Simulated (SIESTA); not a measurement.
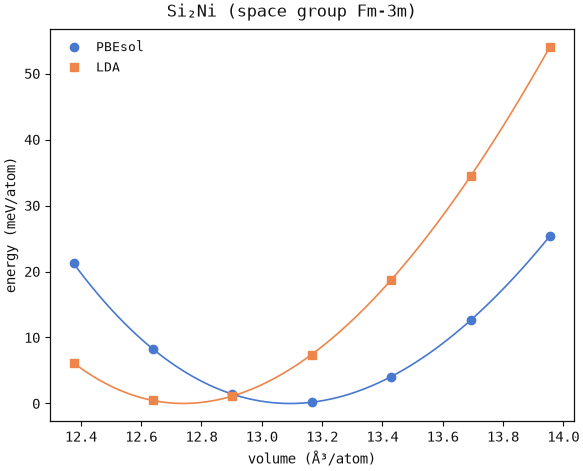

Figure. Energy against volume, with one curve for each functional, for Si₂Ni (space group Fm-3m).

Settings that differ: PBEsol: k mesh 9×9×9; LDA: k mesh 7×7×7.

The fitted equilibrium volumes, smallest first, are LDA 12.740, PBEsol 13.094 Å³/atom. The fitted bulk moduli, smallest first, are PBEsol 158.3, LDA 178.5 GPa.

How it was computed, with SIESTA 5.4.2: DFT in numerical atomic orbitals with pseudopotentials, collinear spins; energies at scaled volumes of the given cell, shape and fractions fixed, counted from the fit's minimum, third-order Birch-Murnaghan fit. All runs: collinear spin.

```csv
setting,value
occupations,Fermi–Dirac
smearing width,0.05 eV
potentials,"PseudoDojo 0.4 standard, converted to PSML, two zetas on semicore shells"
```

Keep in mind: mulliken charges of long orbitals; short basis over semicore shells.

Timing: 16 timed runs behind this (inputs of 3 atoms) needed 1.9 to 26 min of wall time each (median 3.5 min), on one thread of Arm Neoverse V1 or Intel Xeon 6975P-C (Granite Rapids). The hosts were shared with other jobs.
